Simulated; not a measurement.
**Run report: ReSi₁₅O₃₂ (charge +1), single-point calculation (part 2 of 3)**

ReSi₁₅O₃₂ (defect cell, 48 atoms in the cell, total charge +1); DFT PBE, scalar-relativistic, plane waves, PAW, spin-polarised; cutoff 420 eV, 2×2×2 k-mesh, Gaussian smearing of 0.05 eV, collinear spins. The structure derives from an entry of the Crystallography Open Database.

Output, continued
```
  k-point 1 ↑: bands = ["-79.3071", "-41.4669", "-41.3049", "-41.1679", "-17.6251", "-17.3564", "-17.3212", "-17.0774", "-16.9476", "-16.8657", "-16.6936", "-16.5920", "-16.5535", "-16.4670", "-16.3320", "-16.2029", "-16.0925", "-15.9333", "-15.8979", "-15.8687", "-15.7427", "-15.6441", "-15.5713", "-15.5245", "-15.5078", "-15.4366", "-15.3302", "-15.3200", "-15.3011", "-15.2541", "-15.1933", "-15.1762", "-15.1725", "-15.1222", "-15.0666", "-15.0175", "-6.5903", "-6.3782", "-6.2756", "-6.1304",
      "-6.0660", "-5.7363", "-5.3971", "-5.3308", "-5.2742", "-4.9220", "-4.6533", "-4.3454", "-4.2185", "-4.1119", "-3.9897", "-3.9622", "-3.8944", "-3.6876", "-3.5002", "-3.4259", "-3.3724", "-3.3524", "-3.2860", "-3.2130", "-3.1775", "-3.1465", "-3.0561", "-3.0078", "-2.9746", "-2.8416", "-2.8354", "-2.7842", "-2.5641", "-2.4473", "-2.2485", "-1.8155", "-1.4926", "-1.3096", "-1.1485", "-1.0954", "-1.0533", "-1.0019", "-0.8879", "-0.8438",
      "-0.7524", "-0.7352", "-0.5741", "-0.5461", "-0.5022", "-0.4555", "-0.4447", "-0.3494", "-0.3266", "-0.2837", "-0.2266", "-0.2151", "-0.1580", "-0.1364", "-0.1168", "-0.0299", "0.0008", "0.0375", "0.0595", "0.1327", "0.1548", "0.1789", "0.1969", "0.2591", "0.2805", "0.3334", "0.5396", "0.5910", "0.6133", "0.7226", "0.7498", "0.7877", "0.7922", "0.8570", "0.8884", "0.9387", "1.0111", "1.0398", "1.0488", "1.0783",
      "1.2386", "1.2608", "1.2832", "1.3959", "1.4154", "1.4393", "1.4795", "1.5409", "1.5842", "1.6182", "1.7480", "1.8034", "2.3727", "3.1757", "4.3690", "4.5400", "5.5638", "7.8589", "8.7301", "9.3247", "9.4656", "9.7050", "9.7771", "10.3874", "10.6212", "10.8554", "10.8862", "10.9862", "11.0727", "11.1152", "11.1533", "11.1903", "11.3575", "11.4288", "11.5558", "11.5927", "11.6244", "11.6557", "11.7356", "11.8242",
      "11.8983", "11.9708", "11.9827", "12.0309", "12.1192", "12.1539", "12.3010", "12.3545", "12.3869", "12.4817", "12.5491", "12.6184", "12.7191", "12.8094", "12.8289", "12.8554", "12.9056", "13.0304", "13.1196", "13.2015", "13.2192", "13.3241"]
  k-point 2 ↑: bands = ["-79.3071", "-41.4669", "-41.3049", "-41.1678", "-17.6564", "-17.3623", "-17.2034", "-17.1782", "-16.9218", "-16.7548", "-16.7238", "-16.6979", "-16.5218", "-16.4693", "-16.3697", "-16.0949", "-16.0570", "-16.0336", "-15.9829", "-15.8150", "-15.7700", "-15.6964", "-15.5783", "-15.5177", "-15.4463", "-15.3983", "-15.3673", "-15.3256", "-15.2755", "-15.2445", "-15.1915", "-15.1748", "-15.1700", "-15.1125", "-15.0604", "-15.0321", "-6.7020", "-6.5711", "-6.0897", "-6.0647",
      "-5.8318", "-5.7789", "-5.6925", "-5.3803", "-4.9379", "-4.7453", "-4.6818", "-4.5053", "-4.3864", "-4.2083", "-4.1194", "-3.8511", "-3.7677", "-3.7363", "-3.4784", "-3.4559", "-3.3536", "-3.3363", "-3.3047", "-3.1960", "-3.1333", "-3.0529", "-3.0097", "-2.9932", "-2.9498", "-2.8691", "-2.8292", "-2.7848", "-2.5908", "-2.5019", "-2.2061", "-1.8193", "-1.4490", "-1.3467", "-1.1235", "-1.0555", "-1.0302", "-0.9650", "-0.8778", "-0.8451",
      "-0.7555", "-0.7100", "-0.6593", "-0.6312", "-0.5512", "-0.5277", "-0.3946", "-0.3698", "-0.3553", "-0.3464", "-0.3086", "-0.2945", "-0.2229", "-0.1861", "-0.1233", "-0.0383", "-0.0369", "0.0316", "0.0864", "0.1523", "0.1903", "0.2457", "0.3028", "0.3345", "0.3737", "0.4295", "0.4528", "0.5092", "0.5894", "0.6449", "0.6664", "0.6824", "0.7574", "0.7946", "0.8974", "0.9365", "0.9906", "0.9941", "1.1093", "1.1534",
      "1.2595", "1.3052", "1.3689", "1.4229", "1.4726", "1.5010", "1.5431", "1.5953", "1.6083", "1.6753", "1.7340", "1.7667", "2.3824", "3.1675", "4.3690", "4.5336", "5.5519", "7.7106", "8.6245", "9.5319", "9.5947", "9.9467", "10.2199", "10.3227", "10.3528", "10.7453", "10.8527", "10.9966", "11.0087", "11.1181", "11.1453", "11.2887", "11.3212", "11.3536", "11.3554", "11.4179", "11.4900", "11.6146", "11.6929", "11.7297",
      "11.7431", "11.7781", "11.9007", "11.9519", "12.0176", "12.1116", "12.1669", "12.2608", "12.4891", "12.5638", "12.7343", "12.8019", "12.8495", "12.9251", "12.9450", "12.9938", "13.0960", "13.1770", "13.2224", "13.3011", "13.3949", "13.4357"]
  k-point 7 ↓: bands = ["-78.5874", "-40.7397", "-40.4268", "-39.9966", "-17.5588", "-17.3927", "-17.1661", "-17.0234", "-16.9535", "-16.8229", "-16.6474", "-16.6104", "-16.5028", "-16.4157", "-16.3587", "-16.1222", "-16.0939", "-15.9586", "-15.8920", "-15.7554", "-15.6919", "-15.6629", "-15.5556", "-15.4997", "-15.4694", "-15.4385", "-15.3724", "-15.3068", "-15.2946", "-15.2457", "-15.1912", "-15.1731", "-15.1678", "-15.1279", "-15.0698", "-15.0281", "-6.7027", "-6.2813", "-6.2672", "-6.2118",
      "-6.0472", "-5.6750", "-5.2300", "-5.2069", "-5.1649", "-4.7793", "-4.5908", "-4.3197", "-4.3010", "-4.1620", "-4.1097", "-3.9655", "-3.8366", "-3.6691", "-3.4557", "-3.3143", "-3.2796", "-3.2444", "-3.1876", "-3.1583", "-3.1287", "-3.0099", "-2.9795", "-2.9683", "-2.9205", "-2.8958", "-2.8260", "-2.8092", "-2.3693", "-2.2031", "-2.0122", "-1.6007", "-1.2868", "-1.1730", "-1.0593", "-1.0170", "-0.9918", "-0.9441", "-0.8520", "-0.7877",
      "-0.7665", "-0.7511", "-0.7023", "-0.6087", "-0.6008", "-0.5106", "-0.4642", "-0.4212", "-0.3459", "-0.3167", "-0.2713", "-0.2077", "-0.1608", "-0.1204", "-0.1018", "-0.0421", "0.0272", "0.0742", "0.1182", "0.2052", "0.2489", "0.3486", "0.3674", "0.3880", "0.4470", "0.4844", "0.5123", "0.5212", "0.5985", "0.6166", "0.6557", "0.6920", "0.7017", "0.7663", "0.8359", "0.8840", "0.9646", "0.9754", "1.0820", "1.1640",
      "1.2922", "1.3374", "1.3756", "1.4137", "1.4822", "1.5268", "1.5864", "1.6146", "1.6692", "1.6823", "1.7216", "1.7838", "3.7546", "4.3758", "4.9448", "5.0714", "6.0138", "8.2099", "8.7560", "9.4124", "9.4179", "9.6610", "9.7782", "10.5137", "10.7294", "10.8714", "10.9445", "11.0567", "11.2224", "11.2834", "11.3027", "11.3318", "11.3664", "11.4089", "11.4438", "11.4506", "11.5516", "11.6025", "11.6133", "11.6639",
      "11.7030", "11.7431", "11.7872", "11.8402", "11.9460", "11.9844", "12.0471", "12.3287", "12.5993", "12.6370", "12.8186", "12.8760", "12.8834", "12.9426", "12.9868", "13.0034", "13.1023", "13.1572", "13.1621", "13.2014", "13.2349", "13.3574"]
--- Löwdin populations: 48 sites ---
  site symbol       q [e]    m [muB]
     0     Re     13.2007     1.4886
     1     Si      2.1935     0.0000
     2     Si      2.2031     0.0006
     3     Si      2.1825     0.0002
     4     Si      2.2034     0.0005
     5     Si      2.1995    -0.0001
     6     Si      2.1977     0.0000
     7     Si      2.1915     0.0001
     8     Si      2.2134     0.0104
     9     Si      2.1961     0.0000
    10     Si      2.1970     0.0000
    11     Si      2.1924     0.0000
    12     Si      2.2279     0.0033
    13     Si      2.2217     0.0075
    14     Si      2.1926     0.0001
    15     Si      2.2595     0.0031
    16      O      6.7726    -0.0013
    17      O      6.7834     0.0000
    18      O      6.7879     0.0001
    19      O      6.7831     0.0004
    20      O      6.7746     0.0009
    21      O      6.7770     0.0047
    22      O      6.7805     0.0001
    23      O      6.5842     0.0891
    24      O      6.6273     0.1661
    25      O      6.7808     0.0000
    26      O      6.7781     0.0009
    27      O      6.7876     0.0001
    28      O      6.7658    -0.0003
    29      O      6.7755     0.0011
    30      O      6.7842     0.0000
    31      O      6.7774     0.0037
    32      O      6.7796     0.0047
    33      O      6.7837     0.0000
    34      O      6.7820     0.0000
    35      O      6.7811     0.0001
    36      O      6.5822     0.0504
    37      O      6.7710    -0.0004
    38      O      6.7829     0.0004
    39      O      6.7762     0.0033
    40      O      6.7731     0.0103
    41      O      6.7795     0.0006
    42      O      6.7814     0.0001
    43      O      6.7835     0.0000
    44      O      6.7815     0.0011
    45      O      6.6119     0.1174
    46      O      6.7873     0.0000
    47      O      6.7705     0.0005
  spilling = 0.013158 (of n_electrons = 266.000000)
--- Bader charges: 48 sites ---
  site symbol  charge [e]  shift [e]    m [muB]
     0     Re      2.3655     0.0048     1.4569
     1     Si      3.2914     0.0108     0.0001
     2     Si      3.2870     0.0109     0.0003
     3     Si      3.3015     0.0100     0.0000
     4     Si      3.2873     0.0104     0.0003
     5     Si      3.2899     0.0109     0.0001
     6     Si      3.2901     0.0109     0.0000
     7     Si      3.2925     0.0108     0.0000
     8     Si      3.2825     0.0107     0.0054
     9     Si      3.2922     0.0108     0.0000
    10     Si      3.2911     0.0108     0.0000
    11     Si      3.2947     0.0105     0.0000
    12     Si      3.2744     0.0104     0.0030
    13     Si      3.2808     0.0110     0.0040
    14     Si      3.2953     0.0105     0.0000
    15     Si      3.2633     0.0110     0.0035
    16      O     -1.6264     0.0054    -0.0007
    17      O     -1.6393     0.0055     0.0001
    18      O     -1.6419     0.0054     0.0003
    19      O     -1.6393     0.0054     0.0006
    20      O     -1.6367     0.0051     0.0014
    21      O     -1.6338     0.0055     0.0058
    22      O     -1.6389     0.0054     0.0002
    23      O     -1.2125     0.0017     0.1088
    24      O     -1.2364     0.0018     0.1746
    25      O     -1.6384     0.0054     0.0001
    26      O     -1.6379     0.0054     0.0013
    27      O     -1.6439     0.0047     0.0001
    28      O     -1.6205     0.0054    -0.0001
    29      O     -1.6330     0.0055     0.0014
    30      O     -1.6417     0.0054     0.0001
    31      O     -1.6297     0.0054     0.0074
    32      O     -1.6349     0.0052     0.0055
    33      O     -1.6405     0.0054     0.0002
    34      O     -1.6388     0.0055     0.0001
    35      O     -1.6387     0.0055     0.0002
    36      O     -1.2006     0.0005     0.0690
    37      O     -1.6268     0.0055     0.0002
    38      O     -1.6391     0.0054     0.0004
    39      O     -1.6374     0.0054     0.0049
    40      O     -1.6290     0.0055     0.0114
    41      O     -1.6385     0.0054     0.0009
    42      O     -1.6390     0.0054     0.0001
    43      O     -1.6408     0.0054     0.0001
    44      O     -1.6340     0.0055     0.0023
    45      O     -1.2259     0.0010     0.1286
    46      O     -1.6440     0.0047     0.0001
    47      O     -1.6211     0.0056     0.0006
  estimated error of the sums over rays = 5.8e-4 e
```

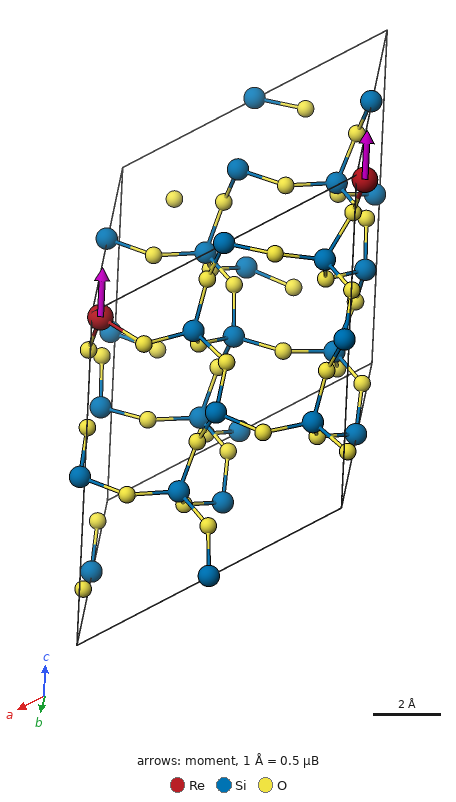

Figure 1. Magnetic moments of the sites as pink arrows (ball-and-stick view of the cell of the calculation, seen at an oblique angle); small moments hardly show. The run is collinear, so the axis drawn is arbitrary. Site moments: Re1 (0.76 μB); O25 (0.12 μB); O46 (0.08 μB); O24 (0.07 μB). They are counted near the atoms and needn't add up to the moment of the cell. Atoms are counted from 1 in the order of the input.

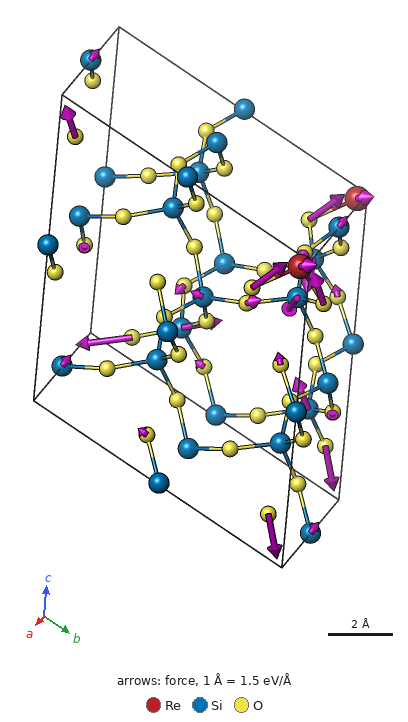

Figure 2. Forces on the atoms as pink arrows (ball-and-stick view of the cell of the calculation, seen slightly off an axis); the smallest are left out. The largest act on O25 (2.78 eV/Å); Si16 (2.59 eV/Å); O46 (2.34 eV/Å); O37 (2.30 eV/Å), among others. Atoms are counted from 1 in the order of the input and aren't labelled in the picture. The geometry is not a stationary point of this energy.

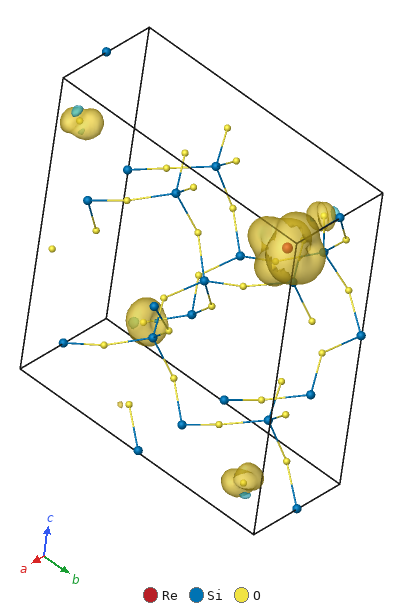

Figure 3. Isosurfaces of the magnetisation density (up minus down) at +0.03 (yellow) and −0.03 e/Å³ (cyan), seen slightly off an axis. Sticks mark near contacts. The outline is the calculation cell. The largest spin moments sit on Re: +0.8 μB in one cell of 48 atoms. The cell of the calculation (48 atoms) carries 2.0 μB net. The fields are those of the smooth PAW valence density.

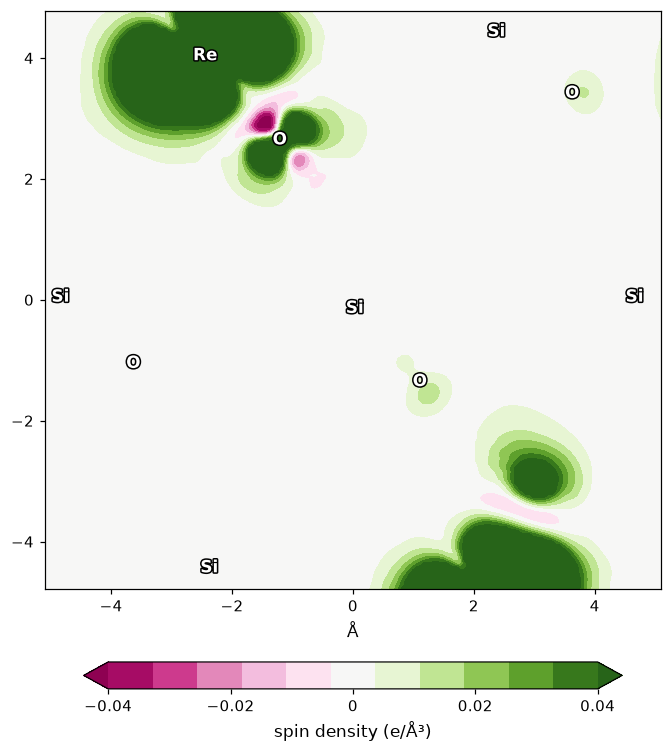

Figure 4. Spin density (up minus down) on the (011̄) plane of the calculation cell. The largest spin moments sit on Re: +0.8 μB in one cell of 48 atoms. The cell of the calculation (48 atoms) carries 2.0 μB net.

This output came from the following input.

Input
```yaml
crystal:
  lattice:
    - [9.4962, 0.0, 0.0]
    - [0.0, 9.4962, 0.0]
    - [-4.7481, -4.7481, 7.488]
  atoms:
    - { symbol: Re, position: [-0.0289580468, -0.0421051327, -0.0443261141], spin: 0.4 }
    - { symbol: Si, position: [0.017784317, 0.0030109398, 0.5149949766] }
    - { symbol: Si, position: [0.5015574124, 0.013477174, 0.4999399682] }
    - { symbol: Si, position: [0.5014202673, 0.0006022752, 0.0031675481] }
    - { symbol: Si, position: [-0.0021549456, 0.4830367934, 0.4893296202] }
    - { symbol: Si, position: [0.0024180554, 0.5048744304, 0.0072984403] }
    - { symbol: Si, position: [0.5058501784, 0.5085506322, 0.0117927812] }
    - { symbol: Si, position: [0.4926479358, 0.5085787196, 0.5042162996] }
    - { symbol: Si, position: [0.1132293819, 0.3638752831, 0.2398541905] }
    - { symbol: Si, position: [0.1335008241, 0.3789500469, 0.7611577229] }
    - { symbol: Si, position: [0.6283567378, 0.389804791, 0.7607912867] }
    - { symbol: Si, position: [0.6206467413, 0.3807666691, 0.2579975219] }
    - { symbol: Si, position: [0.1229691674, 0.842361957, 0.7282448702] }
    - { symbol: Si, position: [0.1369906753, 0.8777657409, 0.2612995329] }
    - { symbol: Si, position: [0.6435613194, 0.8826114523, 0.2644209718] }
    - { symbol: Si, position: [0.6143584069, 0.8895953744, 0.7375073119] }
    - { symbol: O, position: [0.3004806633, 0.4934560422, 0.3748638521] }
    - { symbol: O, position: [0.3184570883, 0.5108438318, 0.8872241286] }
    - { symbol: O, position: [0.8174840559, 0.5123511086, 0.8839487241] }
    - { symbol: O, position: [0.8119897024, 0.4974331317, 0.3813159537] }
    - { symbol: O, position: [0.3042823549, 0.9775195884, 0.8793944676] }
    - { symbol: O, position: [0.3163587541, 1.0070271673, 0.3605653453] }
    - { symbol: O, position: [0.8325067409, 1.0042804257, 0.3854200484] }
    - { symbol: O, position: [0.7917331068, 1.0251183878, 0.8303387381], spin: 0.2 }
    - { symbol: O, position: [0.1162120958, 0.1815850697, 0.1099091181], spin: 0.2 }
    - { symbol: O, position: [0.143184375, 0.1912594561, 0.6497724854] }
    - { symbol: O, position: [0.6232613587, 0.2026135357, 0.6283621864] }
    - { symbol: O, position: [0.6115014179, 0.1929769599, 0.1241275756] }
    - { symbol: O, position: [0.1326134857, 0.663558434, 0.5964940419] }
    - { symbol: O, position: [0.1354506861, 0.6894880896, 0.1358760371] }
    - { symbol: O, position: [0.6386590203, 0.6924970492, 0.140445378] }
    - { symbol: O, position: [0.6098960431, 0.6982851892, 0.6135526438] }
    - { symbol: O, position: [0.0425433461, 0.3461660642, 0.3526102178] }
    - { symbol: O, position: [0.064231284, 0.3799534676, 0.8813888861] }
    - { symbol: O, position: [0.5670220157, 0.3833869711, 0.8847703843] }
    - { symbol: O, position: [0.5593440737, 0.3818274108, 0.3842796791] }
    - { symbol: O, position: [0.0265421056, 0.7933738306, 0.8084663214], spin: 0.2 }
    - { symbol: O, position: [0.0921317156, 0.8843193555, 0.4005236011] }
    - { symbol: O, position: [0.5801504482, 0.8919701417, 0.392039174] }
    - { symbol: O, position: [0.5698541204, 0.8937920032, 0.8766321748] }
    - { symbol: O, position: [-0.0063550478, 0.4406549502, 0.1275144895] }
    - { symbol: O, position: [0.0073367623, 0.4298439359, 0.6242022744] }
    - { symbol: O, position: [0.5049938755, 0.4604821502, 0.6440083453] }
    - { symbol: O, position: [0.4999477269, 0.4484339674, 0.1364078336] }
    - { symbol: O, position: [0.0050709881, 0.9250674118, 0.6239179688] }
    - { symbol: O, position: [-0.0074806374, 0.9285441089, 0.1351401009], spin: 0.2 }
    - { symbol: O, position: [0.5184067796, 0.939031688, 0.1335950241] }
    - { symbol: O, position: [0.4759912877, 0.9442903452, 0.6102676061] }
magnetization:
  spin_polarized: true
total_charge: 1
basis:
  ecutwfc: 420
  fft_grid_basis: typed
kpoints:
  mp_grid: { grid: [2, 2, 2] }
hamiltonian:
  xc: pbe
  pseudopotentials: { kind: paw }
scf:
  occupations: { method: gaussian, width: 0.05 }
output:
  forces: true
  stress: false
  eigenvalues: true
  bader: true
  write_density: true
  volumetric_format: npy
  populations: true
```

Run as:
```bash
dft run input.yaml --threads 4 --pin off --max-ram 10240MiB --backend cpu --events-out ev --progress --plain --runs-dir out
```

Time and hardware: a run of the calculation behind this (48 atoms in its input) needed 4.7 min on 4 threads of Arm Neoverse V1, with a peak memory of 4 GiB. The host was shared, so the time is rough. The program was a development build.
